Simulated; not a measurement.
System: MnAl$_{12}$.

```xyz
26
Lattice="7.3974 0.0000 0.0000 0.0000 7.3974 0.0000 0.0000 0.0000 7.3974" Properties=species:S:1:pos:R:3 pbc="T T T"
Mn    0.0000    0.0000    0.0000
Mn    3.6987    3.6987    3.6987
Al    6.0275    0.0000    2.2613
Al    2.3288    3.6987    5.9600
Al    1.3699    0.0000    5.1361
Al    5.0686    3.6987    1.4374
Al    2.3288    3.6987    1.4374
Al    6.0275    0.0000    5.1361
Al    1.3699    0.0000    2.2613
Al    5.0686    3.6987    5.9600
Al    0.0000    2.2613    6.0275
Al    3.6987    5.9600    2.3288
Al    0.0000    5.1361    1.3699
Al    3.6987    1.4374    5.0686
Al    3.6987    1.4374    2.3288
Al    0.0000    5.1361    6.0275
Al    0.0000    2.2613    1.3699
Al    3.6987    5.9600    5.0686
Al    2.2613    6.0275    0.0000
Al    5.9600    2.3288    3.6987
Al    5.1361    1.3699    0.0000
Al    1.4374    5.0686    3.6987
Al    1.4374    2.3288    3.6987
Al    5.1361    6.0275    0.0000
Al    2.2613    1.3699    0.0000
Al    5.9600    5.0686    3.6987
```

Space group Im-3; a structure from a database of computed crystals, not necessarily the ambient phase; changed on purpose from its base cell (volume × 0.97, shape and atoms relaxed); computed pressure about 3 GPa in this cell; computed without spin polarisation.

All numbers below come from an electronic-structure code, DFT PBE, scalar-relativistic, plane waves, PAW.

**What will maps of the valence pseudo-density and electron localisation function show?**

Mn–Al (2.64 Å): ρ at the midpoint is about 0.28 e/Å³; the ELF is about 0.45 at the midpoint.
Al–Al (2.74 Å): ρ is about 0.22 e/Å³ halfway; the ELF peaks at about 0.65 between the atoms.

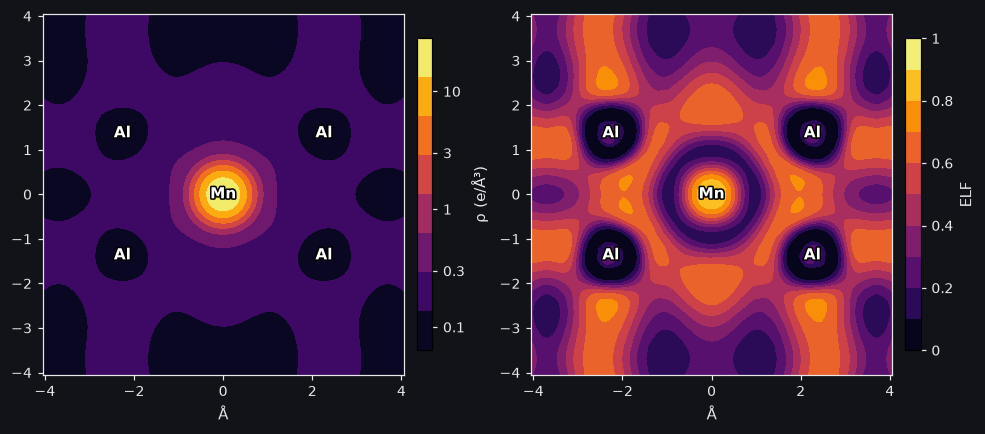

Computed valence pseudo-density and electron localisation function on the (100) plane of the conventional cell, in this order. 

Cost: the PBE relaxation behind this (13 atoms in its input) needed 24 s on 4 threads of Intel Xeon at 2.7 GHz, with a peak memory of 0.75 GiB. Command: `dft run input.yaml --threads 4 --pin off --max-ram 10240MiB --backend cpu --events-out ev --progress --plain --runs-dir out`. The host was shared with other jobs. The program was a development build.
